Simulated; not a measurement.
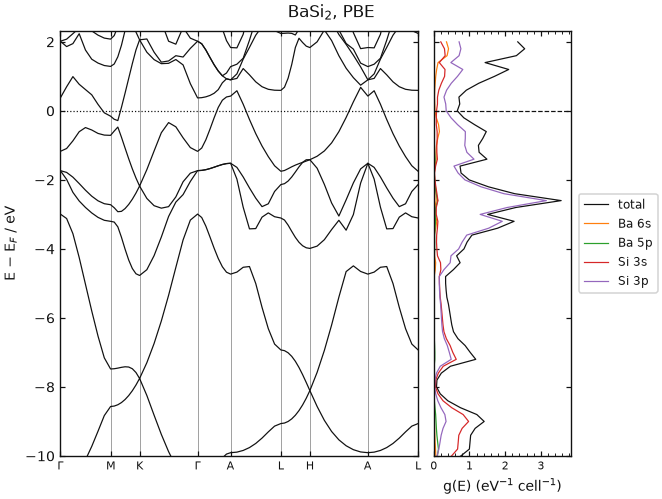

Band structure and density of states. Energies are counted from the Fermi level. The path runs straight from each named point to the next. The partial curves are projected on atomic shells; they sum to less than the total at higher energies, where shells without a projector contribute.

System: BaSi₂, space group P-3m1, 3 atoms in the cell.

```yaml
crystal:
  lattice:
    - [4.04700, 0.00000, 0.00000]
    - [-2.02350, 3.50480, 0.00000]
    - [0.00000, 0.00000, 5.33000]
  atoms:
    - { symbol: Ba, position: [0.00000, 0.00000, 0.00000] }
    - { symbol: Si, position: [0.33333, 0.66667, 0.43200] }
    - { symbol: Si, position: [0.66667, 0.33333, 0.56800] }
```

DFT, PBE, all-electron LAPW, scalar-relativistic, no spin polarisation, 9×9×6 k mesh.

> Is there a gap at the Fermi level?

A metal: 2 bands cross the Fermi level along this path.

> Where is the tallest peak in the window, and which states make it?

The tallest peak in the window is at −2.6 eV; by projected weight it is Si 3p almost alone.

> By band count a gap could open at this filling. What closes it?

The last band that the electron count would fill rises to 0.68 eV above the Fermi level between H and A, leaving holes there, and the next band dips to 0.28 eV below it between M and K, holding electrons: an overlap of 0.96 eV.

> What carries the states at the Fermi level?

By projected weight, the states within 0.3 eV of the Fermi level are Si 3p (75 %) and Si 3s (15 %); the projections cover about 70 % of the total there.

> Which levels at Γ lie nearest to the Fermi level?

At Γ the nearest levels lie 1.17 eV below and 0.38 eV above the Fermi level.

Run time: the run behind this (3 atoms in its input) took 25 s of wall time on one thread (processor not recorded). The program was a development build.
